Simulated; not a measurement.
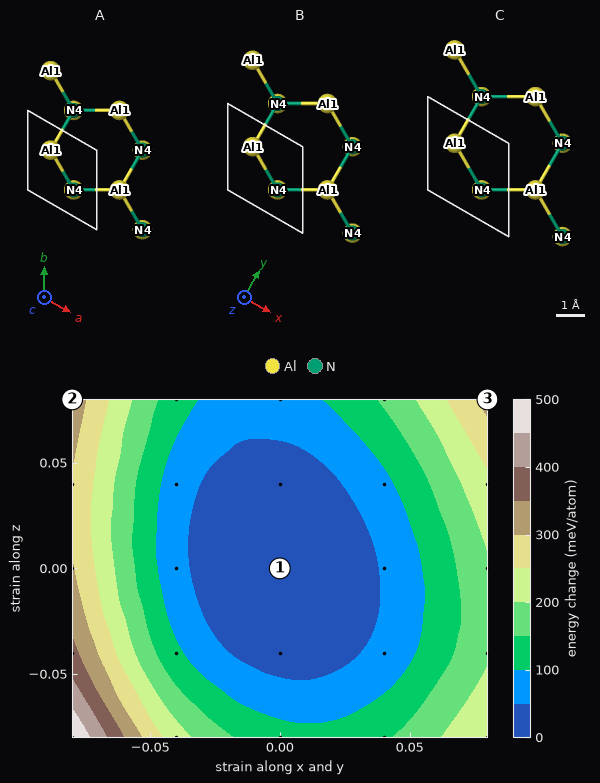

A scan of solid AlN (P6_3mc): the cell is strained equally along x and y and separately along z, with the atoms kept at their fractional coordinates. x, y and z are the Cartesian axes of the input. The map is interpolated between the computed points (dots). The frames are shuffled; each belongs to one numbered point. The picture is a ball-and-stick view of the cell of the calculation, repeated 2 × 2 × 1 with one cell outlined, seen along the c axis.

Method: DFT r2SCAN, scalar-relativistic, plane waves, PAW. Settings: plane-wave cutoff 500 eV; k-point mesh 12 × 12 × 6; occupations gaussian; smearing width 0.05 eV; no spin polarisation. Energies (free energies at the smearing named) are counted from the relaxed crystal.

Question: Which frame belongs to which numbered point?

Answer: Point 1 is frame B, at (0.000, 0.000) and 0 meV/atom; 2 is frame A, at (−0.080, 0.080) and 328 meV/atom; 3 is frame C, at (0.080, 0.080) and 316 meV/atom. In pairs of (strain along x and y; strain along z): the lowest computed point lies at (0.000, 0.000) (0 meV/atom), the highest at (−0.080, −0.080) (498 meV/atom). The valley is tilted: raising the in-plane strain is made harder by raising the strain along z. Over the ranges scanned the energy rises more along the first axis, the in-plane strain. The pressure runs from −31.0 GPa at (0.080, 0.080) to 84.6 GPa at (−0.080, −0.080).

Cost: 25 of the runs behind this (r2SCAN single point; inputs of 4 atoms) took 3.8 to 13 s of wall time each (median 5.1 s), on 2 threads of Arm Neoverse V2 or Intel Xeon at 2.5 GHz (Skylake/Cascade Lake). Launch command: `dft run input.yaml --threads 2 --pin off --max-ram 5120MiB --backend cpu --events-out ev --progress --plain --runs-dir out`. The hosts were shared, and the program was a development build.
